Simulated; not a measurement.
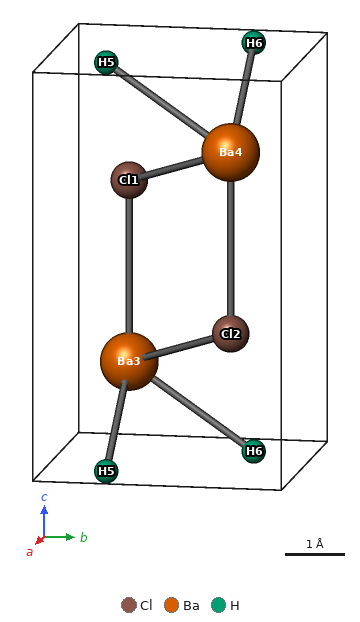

Fig. 1: The structure of run A (ball-and-stick view of the cell of the calculation, seen slightly off an axis; atoms are numbered from 1 in the order of the input).

# BaHCl: a changed input and its effect

System: BaHCl (P4/nmm, 6 atoms in the cell).
Method of run A: DFT, r2SCAN, dispersion d4, plane waves, PAW, no spin polarisation.

The structure derives from an entry of the Crystallography Open Database. Text and figures count atoms from 1; the logs count them from 0 in places.

## Input file, run A
```yaml
crystal:
  lattice:
    - [4.34153764, 0.0, 0.0]
    - [0.0, 4.34153764, 0.0]
    - [0.0, 0.0, 7.15158158]
  atoms:
    - { symbol: Cl, position: [0.25, 0.25, 0.6526] }
    - { symbol: Cl, position: [0.75, 0.75, 0.3474] }
    - { symbol: Ba, position: [0.25, 0.25, 0.2091] }
    - { symbol: Ba, position: [0.75, 0.75, 0.7909] }
    - { symbol: H, position: [0.75, 0.25, 0.0] }
    - { symbol: H, position: [0.25, 0.75, 0.0] }
  symmetry: { tolerance: 0.0003 }
kpoints:
  mp_grid: { grid: [4, 4, 3], shift: [0.5, 0.5, 0.5] }
magnetization:
  spin_polarized: false
scf:
  occupations: { method: fermi_dirac }
hamiltonian:
  pseudopotentials: { kind: paw }
  xc: r2scan
  dispersion: d4
basis:
  ecutwfc: 500
output:
  forces: true
  stress: true
  eigenvalues: true
relax:
  max_steps: 40
  cell: {}
```

Launched with:
```bash
dft run input.yaml --threads 1 --pin off --max-ram 2560MiB --backend cpu --events-out ev --progress --plain --runs-dir out
```

Hardware: 1 thread of Intel Xeon (Granite Rapids), 64 GiB of memory available, shared host.

## Output, shortened to warnings, some set-up lines, iterations and results (run A)
```
Basis set: ecut = 500 eV, 3403 PW (Γ), exchange–correlation on 128×128×216 points (64 copies of the dense FFT grid, shifted against one another)
Symmetry: 16 space group operations
k-points: 6 of 48
Initial density: superposition of atomic densities (neutral atoms: chi_scale 0, normalization atom), corrected by the library's trained network
[...]
SCF iter   1: F=—  HF=-14139.287338 eV  |F-HF|=—  |Δ(HF+E_count)|=         —  Δρ=4.64e-3  dr2=2.96e-2  dr2_τ=1.01e-2  ethr=1.77e-3  ⟨swp⟩=8.8  Hψ=857  notcnv=0
SCF iter   2: F=—  HF=-14139.385464 eV  |F-HF|=—  |Δ(HF+E_count)|=   9.81e-2  Δρ=2.46e-3  dr2=7.43e-3  dr2_τ=3.65e-4  ethr=8.21e-5  ⟨swp⟩=2.2  Hψ=328  notcnv=0  defer=9
SCF iter   3: F=—  HF=-14139.384240 eV  |F-HF|=—  |Δ(HF+E_count)|=   1.22e-3  Δρ=4.62e-4  dr2=2.74e-4  dr2_τ=4.13e-5  ethr=2.06e-5  ⟨swp⟩=2.3  Hψ=236  notcnv=0  defer=9
SCF iter   4: F=—  HF=-14139.384289 eV  |F-HF|=—  |Δ(HF+E_count)|=   4.84e-5  Δρ=1.88e-4  dr2=3.35e-5  dr2_τ=3.52e-6  ethr=7.61e-7  ⟨swp⟩=2.8  Hψ=272  notcnv=0  defer=9
SCF iter   5: F=—  HF=-14139.384318 eV  |F-HF|=—  |Δ(HF+E_count)|=   2.95e-5  Δρ=2.86e-5  dr2=1.14e-6  dr2_τ=1.68e-7  ethr=9.30e-8  ⟨swp⟩=2.0  Hψ=219  notcnv=0  defer=9
[... 27 lines ...]
SCF iter   3: F=—  HF=-14139.396587 eV  |F-HF|=—  |Δ(HF+E_count)|=   3.07e-6  Δρ=8.07e-6  dr2=5.06e-9  dr2_τ=3.11e-8  ethr=1.05e-10  ⟨swp⟩=2.0  Hψ=240  notcnv=0
SCF iter   4: F=—  HF=-14139.396587 eV  |F-HF|=—  |Δ(HF+E_count)|=   3.54e-7  Δρ=5.68e-7  dr2=4.10e-10  dr2_τ=7.49e-11  ethr=1.41e-11  ⟨swp⟩=2.0  Hψ=252  notcnv=0
SCF iter   5: F=-14139.396587 eV  HF=-14139.396587 eV  |F-HF|=0.00e0  |Δ(HF+E_count)|=  3.93e-10  Δρ=1.26e-7  dr2=2.83e-11  dr2_τ=2.92e-12  ethr=1.00e-12  ⟨swp⟩=6.3  Hψ=617  …
SCF 5 converged in 5 iterations: F = -14139.396587 eV  dr2 = 2.83e-11
relax step   5: F+E_penalty+E_count = -14139.39658721 eV  Δ(F+E_penalty+E_count) = -3.326e-4 eV  max|allowed force component| = 1.265e-3 eV/Å  Δτ_max = 0.0000 Å  P = +0.013 …
basis re-selected at this cell: Δ(F+E_penalty+E_count) = -3.326e-4 eV, ΔP = +0.001 GPa vs the last step (what re-selecting the basis moved, of the pressure what is left beyond the Pulay correction that the steps carried, after the strain that the cell walked since its last selection, with what the …
SCF converged after 5 iterations
Free energy (F): -14139.396587 eV
Harris-Foulkes:  -14139.396587 eV  (|F-HF|=0.00e0)
Internal energy: -14139.396587 eV  (E = F + TS)
E sigma→0 (E₀):  -14139.396587 eV
Fermi energy:    7.061003 eV
--- Per-component energies (eV) ---
  E_band       = -154.558315
  E_kinetic    = 687.926302
  E_local      = -1001.249632  (includes V_loc(G=0)·N_el)
  E_nonlocal   = 170.547566
  E_hartree    = 307.117009
  E_xc         = -543.458692
  E_vxc        = -592.966489  (∫ρ·V_xc dr)
  E_paw        = -11837.149433  (= ΣΔE_a)
  E_vpaw       = -62.424307  (= ΣTr[D̂ρ^β])
  E_aug_tail   = -0.000772  (compensation charges beyond the density's cutoff)
  E_vtau       = 29.375044  (kinetic-family band-sum trace: ∫τ·v_τ [+ j·A + Jᵃ·Aᵃ] dr)
  E_ewald      = -1922.597148
  E_disp       = -0.399804  (pairwise vdW)
  E_core_change = -0.131982  (= ΣΔE_core)
  E_smearing   = -0.000000  (= −TS)
  E_closure    = 0.000000  (closes the sum)
  Σ components = -14139.396587   (vs F -14139.396587, Δ=0.00e0)
--- Forces (eV/Å), atoms counted from 1 ---
  atom   1  Cl     0.00000000     0.00000000     0.00126544
  atom   2  Cl     0.00000000     0.00000000    -0.00126544
  atom   3  Ba     0.00000000     0.00000000     0.00061467
  atom   4  Ba     0.00000000     0.00000000    -0.00061467
  atom   5  H      0.00000000     0.00000000     0.00000000
  atom   6  H      0.00000000     0.00000000    -0.00000000
  max |Σ_I F_I| component: 2.17e-19 eV/Å
--- Stress (GPa, compression-positive) ---
        0.015122       0.000000       0.000000
        0.000000       0.015122       0.000000
        0.000000       0.000000       0.009420
  P = ⅓ Tr σ = 0.0132 GPa (0.132 kbar)
--- Relaxed structure (4 steps of the walk, 4 accepted, 1 SCFs on fresh bases) ---
  F+E_penalty+E_count = -14139.39658721 eV   max|allowed force component| = 1.265e-3 eV/Å   (the final SCF, on the basis selected at the relaxed cell)
  cell:  # Å, volume = 138.2479 Å³
    - [4.38266975914823, -2.446126443393222e-34, 0.0]
[...]
```

For run B the input was changed thus:
```diff
-  mp_grid: { grid: [4, 4, 3], shift: [0.5, 0.5, 0.5] }
+  mp_grid: { grid: [4, 4, 3], shift: [0, 0, 0] }
-  dispersion: d4
```

Predict how the results change.

The total energies belong to different models, so their difference says nothing on which is more stable or more accurate. The gap on the mesh goes from 4.28 to 4.00 eV. The volume per atom goes from 23.04 to 23.35 Å³. The SCF takes 32 iterations over all geometry steps against 27. The irreducible k-points go from 6 to 12. On the same kind of shared host run B took about 1.8 times as long.

## Output, shortened to warnings, some set-up lines, iterations and results (run B)
```
Basis set: ecut = 500 eV, 3403 PW (Γ), exchange–correlation on 128×128×216 points (64 copies of the dense FFT grid, shifted against one another)
Symmetry: 16 space group operations
k-points: 12 of 48
Initial density: superposition of atomic densities (neutral atoms: chi_scale 0, normalization atom), corrected by the library's trained network
[...]
SCF iter   1: F=—  HF=-14138.876421 eV  |F-HF|=—  |Δ(HF+E_count)|=         —  Δρ=4.64e-3  dr2=2.98e-2  dr2_τ=1.01e-2  ethr=1.77e-3  ⟨swp⟩=9.2  Hψ=1736  notcnv=0
SCF iter   2: F=—  HF=-14138.974532 eV  |F-HF|=—  |Δ(HF+E_count)|=   9.81e-2  Δρ=2.48e-3  dr2=7.44e-3  dr2_τ=3.81e-4  ethr=8.28e-5  ⟨swp⟩=2.1  Hψ=653  notcnv=0  defer=20
SCF iter   3: F=—  HF=-14138.973358 eV  |F-HF|=—  |Δ(HF+E_count)|=   1.17e-3  Δρ=4.77e-4  dr2=3.17e-4  dr2_τ=4.55e-5  ethr=2.07e-5  ⟨swp⟩=2.0  Hψ=463  notcnv=0  defer=20
SCF iter   4: F=—  HF=-14138.973393 eV  |F-HF|=—  |Δ(HF+E_count)|=   3.43e-5  Δρ=1.96e-4  dr2=3.76e-5  dr2_τ=4.15e-6  ethr=8.82e-7  ⟨swp⟩=2.7  Hψ=521  notcnv=0  defer=20
SCF iter   5: F=—  HF=-14138.973404 eV  |F-HF|=—  |Δ(HF+E_count)|=   1.16e-5  Δρ=3.08e-5  dr2=1.37e-6  dr2_τ=2.00e-7  ethr=1.05e-7  ⟨swp⟩=2.1  Hψ=439  notcnv=0  defer=20
[... 34 lines ...]
SCF iter   3: F=—  HF=-14138.999019 eV  |F-HF|=—  |Δ(HF+E_count)|=   6.69e-6  Δρ=5.51e-6  dr2=5.74e-9  dr2_τ=1.42e-8  ethr=1.71e-10  ⟨swp⟩=2.0  Hψ=484  notcnv=0
SCF iter   4: F=—  HF=-14138.999020 eV  |F-HF|=—  |Δ(HF+E_count)|=   1.64e-7  Δρ=6.99e-7  dr2=6.34e-10  dr2_τ=7.41e-11  ethr=1.59e-11  ⟨swp⟩=2.0  Hψ=480  notcnv=0
SCF iter   5: F=-14138.999020 eV  HF=-14138.999020 eV  |F-HF|=2.55e-11  |Δ(HF+E_count)|=  3.22e-10  Δρ=1.22e-7  dr2=1.84e-11  dr2_τ=3.12e-12  ethr=1.00e-12  ⟨swp⟩=4.4  …
SCF 6 converged in 5 iterations: F = -14138.999020 eV  dr2 = 1.84e-11
relax step   6: F+E_penalty+E_count = -14138.99901960 eV  Δ(F+E_penalty+E_count) = -4.682e-4 eV  max|allowed force component| = 3.400e-4 eV/Å  Δτ_max = 0.0000 Å  P = +0.004 …
basis re-selected at this cell: Δ(F+E_penalty+E_count) = -4.682e-4 eV, ΔP = +0.002 GPa vs the last step (what re-selecting the basis moved, of the pressure what is left beyond the Pulay correction that the steps carried, after the strain that the cell walked since its last selection, with what the …
SCF converged after 5 iterations
Free energy (F): -14138.999020 eV
Harris-Foulkes:  -14138.999020 eV  (|F-HF|=2.55e-11)
Internal energy: -14138.999020 eV  (E = F + TS)
E sigma→0 (E₀):  -14138.999020 eV
Fermi energy:    6.766478 eV
--- Per-component energies (eV) ---
  E_band       = -159.381498
  E_kinetic    = 687.185562
  E_local      = -1013.028309  (includes V_loc(G=0)·N_el)
  E_nonlocal   = 170.453394
  E_hartree    = 310.790013
  E_xc         = -543.161443
  E_vxc        = -592.588949  (∫ρ·V_xc dr)
  E_paw        = -11837.106813  (= ΣΔE_a)
  E_vpaw       = -62.387514  (= ΣTr[D̂ρ^β])
  E_aug_tail   = -0.000761  (compensation charges beyond the density's cutoff)
  E_vtau       = 29.405033  (kinetic-family band-sum trace: ∫τ·v_τ [+ j·A + Jᵃ·Aᵃ] dr)
  E_ewald      = -1913.998681
  E_core_change = -0.131982  (= ΣΔE_core)
  E_smearing   = -0.000000  (= −TS)
  E_closure    = 0.000000  (closes the sum)
  Σ components = -14138.999020   (vs F -14138.999020, Δ=0.00e0)
--- Forces (eV/Å), atoms counted from 1 ---
  atom   1  Cl    -0.00000000     0.00000000    -0.00034005
  atom   2  Cl     0.00000000     0.00000000     0.00034005
  atom   3  Ba     0.00000000     0.00000000    -0.00015492
  atom   4  Ba    -0.00000000     0.00000000     0.00015492
  atom   5  H      0.00000000     0.00000000     0.00000000
  atom   6  H     -0.00000000     0.00000000     0.00000000
  max |Σ_I F_I| component: 8.13e-20 eV/Å
--- Stress (GPa, compression-positive) ---
        0.002985       0.000000       0.000000
        0.000000       0.002985      -0.000000
        0.000000      -0.000000       0.004777
  P = ⅓ Tr σ = 0.0036 GPa (0.036 kbar)
--- Relaxed structure (5 steps of the walk, 5 accepted, 1 SCFs on fresh bases) ---
[...]
```

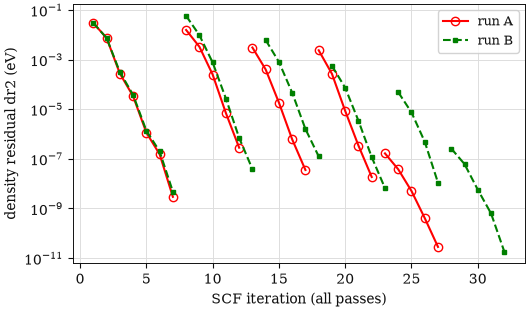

Fig. 2: Convergence of the two runs: density residual dr2 against the SCF iteration. A break in a curve parts two SCF passes. Run A takes 27 iterations in all, and run B takes 32.

## The two runs side by side

```tsv
quantity	run A	run B
outcome	converged	converged
free energy per atom (eV)	−2356.5661	−2356.4998
gap on the mesh (eV)	4.28	4.00
pressure (GPa)	0.01	0.00
volume per atom (Å³)	23.04	23.35
largest force (eV/Å)	0.001	0.000
SCF iterations	27	32
irreducible k-points	6	12
wall time (shared host)	13 s	23 s
```
